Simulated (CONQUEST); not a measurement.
# Run report: Cu2O, single-point calculation

Cu2O (6 atoms in the cell), computed with Kohn-Sham DFT of a periodic cell, PBE, PseudoDojo NC PBE, no spin polarisation (CONQUEST 1.3).

The structure derives from an entry of the Crystallography Open Database.

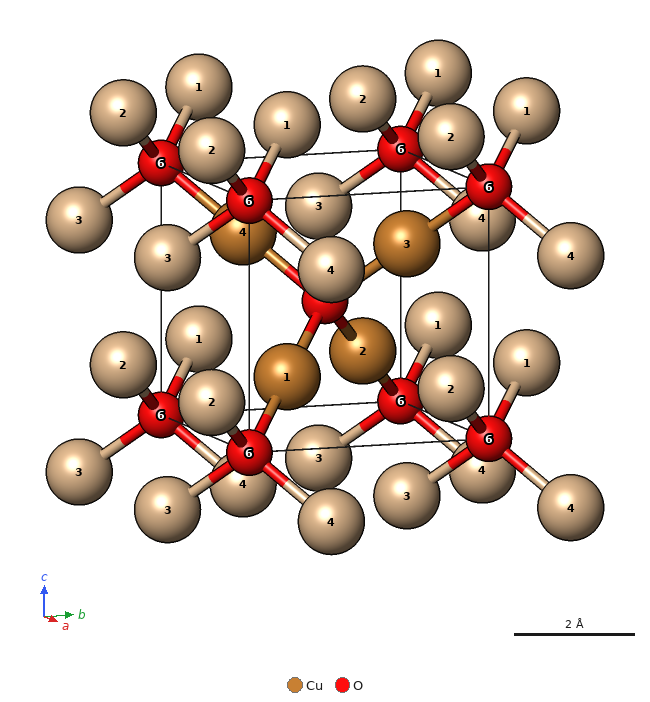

*The input geometry (ball-and-stick view of the cell of the calculation, seen slightly off an axis; neighbours outside the cell are drawn fainter; atoms are numbered from 1 in the order of the input).*

## The input
```
IO.Title Cu2O
IO.Coordinates coords.dat
IO.FractionalAtomicCoords T
IO.Iprint 2
IO.Iprint_init 1
General.NumberOfSpecies 2
General.PseudopotentialType hamann
AtomMove.TypeOfRun static
AtomMove.FullStress T
Grid.GridCutoff 150
DM.SolutionMethod diagon
Diag.MPMesh T
Diag.GammaCentred T
Diag.MPMeshX 5
Diag.MPMeshY 5
Diag.MPMeshZ 5
Diag.kT 0.00183747
minE.SCTolerance 1e-6
SC.MaxIters 100
IO.AtomChargeOutput T
%block ChemicalSpeciesLabel
1 63.550 Cu
2 16.000 O
%endblock
```

Run on 1 thread of Intel Xeon @ 2.50GHz (Skylake/Cascade Lake), 16 GiB of memory available, shared host.

Launched with:
```bash
Conquest
```

## Log
```
Simulation cell dimensions:     8.0502 a0 x     8.0502 a0 x     8.0502 a0

      Atomic coordinates (a0)
         Atom         X         Y         Z  Species
            1    6.0377    2.0126    2.0126        1
            2    2.0126    6.0377    2.0126        1
            3    6.0377    6.0377    6.0377        1
            4    2.0126    2.0126    6.0377        1
            5    4.0251    4.0251    4.0251        2
            6    0.0000    0.0000    0.0000        2

         Monkhorst-Pack mesh:   5 x   5 x   5 gamma-centred
        This calculation includes non-local pseudopotentials,
         with a maximum core radius of      7.11619042

    Job title: Cu2O
    Job to be run: static calculation

    Ground state search:
      Support functions represented with PAO basis
      1:1 PAO to SF mapping
      Non-spin-polarised electrons
      Solving for the K matrix using diagonalisation
      Using Fermi-Dirac smearing

    Integration grid size:     48 x   48 x   48

    Integration grid spacing:  0.168 a0 x 0.168 a0 x 0.168 a0

    Number of species:  2
    --------------------------------------------------------
    |   #  mass (au)  Charge (e)  SF Rad (a0)  NSF  Label  |
    --------------------------------------------------------
    |   1     63.550      19.000        7.379   13  Cu     |
    |   2     16.000       6.000        5.199    9  O      |
    --------------------------------------------------------
          SCF tolerance:                 0.00000100
          SCF iterations:               100

    The functional used will be GGA PBE96

           radial cut-off to be used is taken to be max PAO cut-off radius for this species:    7.116190

           greatest ang. mom. for making density from PAOs:  2

           radial cut-off to be used is taken to be max PAO cut-off radius for this species:    4.914330

           greatest ang. mom. for making density from PAOs:  2
    Minimum blocs/proc is     1728. Maximum blocs/proc is     1728
    set_atom_dens: In set_atomic_density, electrons :      88.000000000000
 matrix_size & matrix_size_padH =           70          70

    Screened ion int: energy:    -682.817257487706 Ha

    new_SC_potl: Starting.  Tolerance:  0.10000E-05

    PulayMixSC: Starting Pulay mixing, A_up =  0.500 A_dn =  0.500
    PulayMixSC: Spin non-polarised calculation.
          Harris-Foulkes Energy            :      -791.579734484291521 Ha
          GroundState Energy (E-(1/2)TS)   :      -791.579825557795857 Ha
          Free Energy (E-TS)               :      -791.579916631300193 Ha
          DFT Total Energy                 :      -790.797182783981270 Ha
          Total number of electrons        :        88.000000000004917
    PulayMixSC: Pulay iteration     1 residual:              0.57856E-02
          Harris-Foulkes Energy            :      -791.458739240268301 Ha
          (TS=0 as O(N) or entropic contribution is negligible)
          DFT Total Energy                 :      -791.089299394953969 Ha
          Total number of electrons        :        88.000015060457258
    PulayMixSC: Pulay iteration     2 residual:              0.35946E-02
          Harris-Foulkes Energy            :      -791.356853955516385 Ha
          GroundState Energy (E-(1/2)TS)   :      -791.356853971467785 Ha
          Free Energy (E-TS)               :      -791.356853987419299 Ha
          DFT Total Energy                 :      -791.343312574808579 Ha
          Total number of electrons        :        88.000016569525997
    PulayMixSC: Pulay iteration     3 residual:              0.72051E-03
          Harris-Foulkes Energy            :      -791.352101559202083 Ha
          GroundState Energy (E-(1/2)TS)   :      -791.352101572673291 Ha
          Free Energy (E-TS)               :      -791.352101586144499 Ha
          DFT Total Energy                 :      -791.351669281035129 Ha
          Total number of electrons        :        88.000019328772638
    PulayMixSC: Pulay iteration     4 residual:              0.31131E-03
          Harris-Foulkes Energy            :      -791.352127252558034 Ha
          GroundState Energy (E-(1/2)TS)   :      -791.352127269920743 Ha
          Free Energy (E-TS)               :      -791.352127287283338 Ha
          DFT Total Energy                 :      -791.351595805310353 Ha
          Total number of electrons        :        88.000023849475340
    PulayMixSC: Pulay iteration     5 residual:              0.15076E-03
          Harris-Foulkes Energy            :      -791.351894469216745 Ha
          GroundState Energy (E-(1/2)TS)   :      -791.351894485440766 Ha
          Free Energy (E-TS)               :      -791.351894501664674 Ha
          DFT Total Energy                 :      -791.351893301330392 Ha
          Total number of electrons        :        88.000023870924664
    PulayMixSC: Pulay iteration     6 residual:              0.65380E-05
          Harris-Foulkes Energy            :      -791.351894128219101 Ha
          GroundState Energy (E-(1/2)TS)   :      -791.351894144375137 Ha
          Free Energy (E-TS)               :      -791.351894160531060 Ha
          DFT Total Energy                 :      -791.351894056051151 Ha
          Total number of electrons        :        88.000023913920955
    PulayMixSC: Pulay iteration     7 residual:              0.16433E-05
          Harris-Foulkes Energy            :      -791.351894098700541 Ha
          GroundState Energy (E-(1/2)TS)   :      -791.351894114848278 Ha
          Free Energy (E-TS)               :      -791.351894130996129 Ha
          DFT Total Energy                 :      -791.351894098516027 Ha
          Total number of electrons        :        88.000023914539142
    PulayMixSC: Pulay iteration     8 residual:              0.86413E-07
    PulayMixSC: Reached SCF tolerance of  0.86413E-07 after      8 iterations
      | Number of electrons      =        88.000024
      |* band energy as 2Tr[K.H] =      -119.272840175664413 Ha
      |  screened ion-ion energy =      -682.817257487706456 Ha
      |  Ha correction           =         6.648675360404577 Ha
      |  XC correction           =         4.089521620116688 Ha
      | GS Energy as E-(1/2)TS   =      -791.351894114848278 Ha
      | Free Energy as E-TS      =      -791.351894130996129 Ha
      |* Harris-Foulkes energy   =      -791.351894098700541 Ha
      |* DFT total energy        =      -791.351894098516027 Ha
      |  estimated accuracy      =        -0.000000000184514 Ha

    force: Forces on atoms (Ha/a0)
    force:  Atom   X              Y              Z
    force:     1  -0.0000000000  -0.0000000000   0.0000000000
    force:     2  -0.0000000000  -0.0000000000   0.0000000000
    force:     3  -0.0000000000  -0.0000000000   0.0000000000
    force:     4  -0.0000000000   0.0000000000  -0.0000000000
    force:     5  -0.0000000000  -0.0000000000  -0.0000000000
    force:     6   0.0000000000   0.0000000000   0.0000000000

    force: Maximum force :        0.00000000(Ha/a0) on atom         3 in z direction
    force: Force Residual:        0.00000000 Ha/a0
    force: Total stress:         -6.45007220    -0.00000000    -0.00000000 GPa
                            -0.00000000    -6.45007220    -0.00000000
                            -0.00000000    -0.00000000    -6.45007220
    force: Average pressure:      6.45007220 GPa

    force: Finished force
    get_E_and_F: Change in energy during last step of electronic optimisation:  0.29519E-07

    BIBLIOGRAPHY: Please consider citing the following references in the conquest.bib file

    CONQUEST:         Bowler2002pt, Miyazaki2004, Nakata2020
    Basis:            Bowler2019
    DM:               Bowler:2006xr
    Pseudopotentials: Hamann2013, Bowler2019
    XC functional:    Perdew1996
```

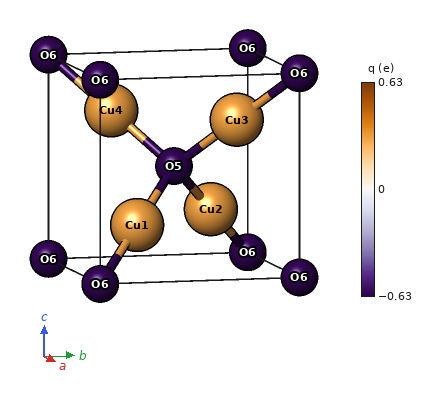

*Mulliken charges, as the colour of each atom (ball-and-stick view of the cell of the calculation, seen slightly off an axis; atoms are numbered from 1 in the order of the input).*

By element: Cu +0.30 and O −0.60 e.

## Results in brief

- outcome: converged
- space group (tolerance 0.01 Å): Pn-3m (224)
- electrons treated: 88
- free energy: −21533.7820 eV
- Fermi energy: −4.365 eV
- gap on the k-point mesh: 0.99 eV
- pressure: 6.45 GPa
- largest force (length of the vector): under 0.001 eV/Å
- wall time: 78 s
- peak memory: 0.81 GiB

## Remarks

Points of doubt noted for this run: small atomic basis. The cell is under a pressure of 6.5 GPa at this level, so it is not at its volume of zero pressure.
